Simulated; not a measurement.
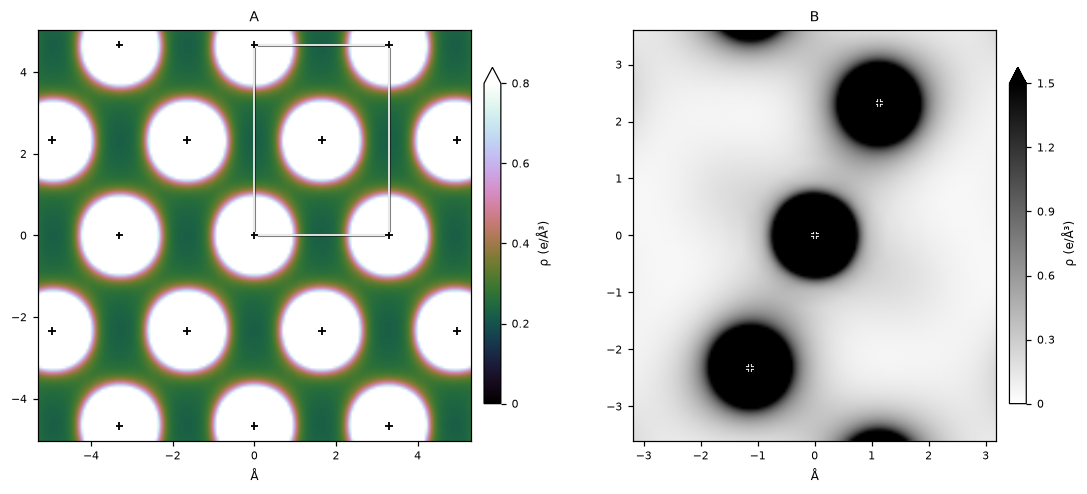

The valence pseudo-density of 2 systems, each on a plane through atoms (crosses mark nuclei in the plane).

These are results of an electronic-structure code, DFT r2SCAN, scalar-relativistic, plane waves, PAW, not measurements.

System 1: FeSb2, the (001) plane of the conventional cell. Space group Pnnm; spin-polarised.

```yaml
crystal:
  lattice:
    - [5.67835, 0.00000, 0.00000]
    - [0.00000, 6.49769, 0.00000]
    - [0.00000, 0.00000, 3.39703]
  atoms:
    - { symbol: Fe, position: [0.00000, 0.00000, 0.00000] }
    - { symbol: Fe, position: [0.50000, 0.50000, 0.50000] }
    - { symbol: Sb, position: [0.19994, 0.64275, 0.00000] }
    - { symbol: Sb, position: [0.80006, 0.35725, 0.00000] }
    - { symbol: Sb, position: [0.69994, 0.85725, 0.50000] }
    - { symbol: Sb, position: [0.30006, 0.14275, 0.50000] }
```

System 2: Ta, the (101) plane of the conventional cell. Space group Im-3m; computed without spin polarisation.

```
Ta
1.0
     3.30457    0.00000    0.00000
     0.00000    3.30457    0.00000
     0.00000    0.00000    3.30457
Ta
2
Direct
  0.00000 0.00000 0.00000
  0.50000 0.50000 0.50000
```

Question: Match each panel to its system.

Answer: Panel A is system 2, Ta: the plane holds Ta. Ta–Ta (2.86 Å): ρ is about 0.3 e/Å³ halfway. Panel B is system 1, FeSb2: the plane holds Fe and Sb. Fe–Sb (2.58 Å): ρ at the midpoint is about 0.43 e/Å³.

Of two timed runs behind this, the shorter needed 16 s of wall time and the longer 2.9 min, on 1 to 2 threads of Intel Xeon 6975P-C (Granite Rapids). Among them: r2SCAN single point, 16 s on one thread. Launch command of the longer: `dft run input.yaml --threads 2 --pin off --max-ram 5120MiB --backend cpu --events-out ev --progress --plain --runs-dir out`. The hosts were shared with other jobs. The program was a development build.
